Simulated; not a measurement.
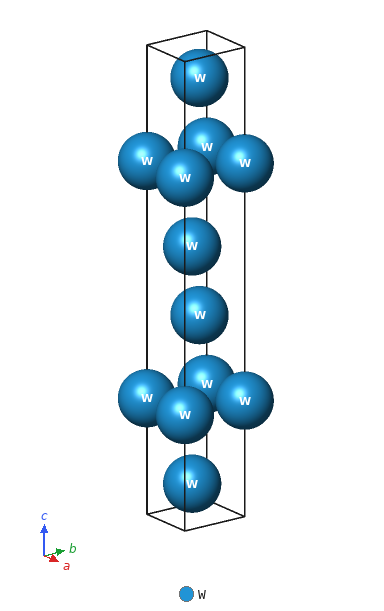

We look at a spheres-only model of the crystal slightly off an axis. Thin lines show the conventional unit cell, with boundary atoms drawn in all their periodic places.

W, space group P-3m1 (No. 164), a = 2.83 Å, b = 2.83 Å, c = 13.70 Å, α = 90.00°, β = 90.00°, γ = 120.00°.

Level of theory and settings: unnamed code, DFT PBEsol, scalar-relativistic, plane waves, PAW, 420 eV cutoff, k-points about 0.11 Å⁻¹ apart, Gaussian smearing of 0.15 eV, no spin polarisation.

Metal or not?

No gap: in this calculation bands cross the Fermi level.

State the hydrostatic pressure.

The computed pressure is 3.8 GPa (compressed: it would expand).

The structure comes from a structure as deposited in the Crystallography Open Database. The crystal was then opened or pressed together across a cut. The program was used for an electronic-structure calculation on it.

At this level of theory the run's own cell isn't at rest (forces up to 1.1 eV/Å), so its distances can differ from those at equilibrium, the more so the softer the solid.

Time and hardware: the PBEsol single point behind this (6 atoms in its input) took 29 s of wall time on 2 threads of Arm Neoverse V1, with a peak memory of 1 GiB. The host was shared, so the time is rough. The program was a development build.
